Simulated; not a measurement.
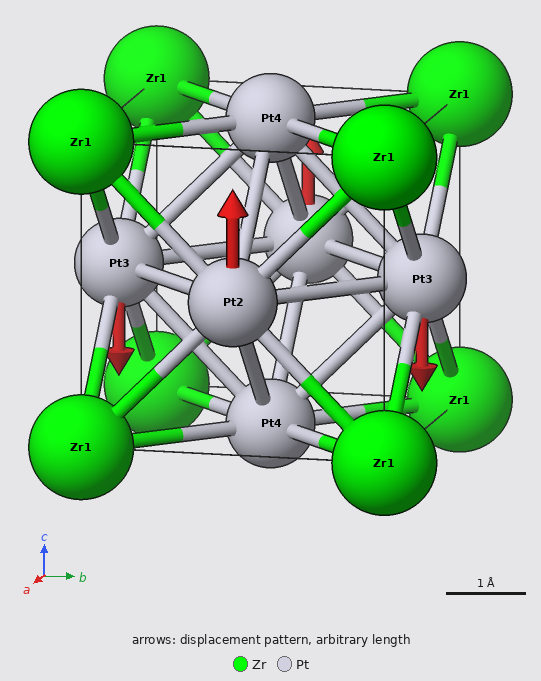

One vibrational mode of solid ZrPt3 at the zone centre. The red arrows give the relative displacements of the atoms. The picture is a ball-and-stick view of the cell of the calculation, seen slightly off an axis.

Computed with DFT LDA, scalar-relativistic, plane waves, PAW. Settings: plane-wave cutoff 420 eV; k-point mesh 10 × 10 × 10; occupations fermi dirac; smearing width 0.15 eV; no spin polarisation.

The frequencies depend somewhat on the k-mesh and the smearing.

Give the symmetry, activity and frequency of this mode.

Answer. This is the T₂u mode (triply degenerate; one member of the set is drawn) at 119 cm⁻¹, the lowest optical level, silent by symmetry (neither infrared- nor Raman-active). The Zr atoms stay at rest; atoms of one kind move against one another, with no net shift of their sublattice.

A run of the LDA phonon calculation behind this took 3.2 min (wall time) on one thread of Arm Neoverse V2, with a peak memory of 1.7 GiB. The host was shared with other jobs. The program was a development build.
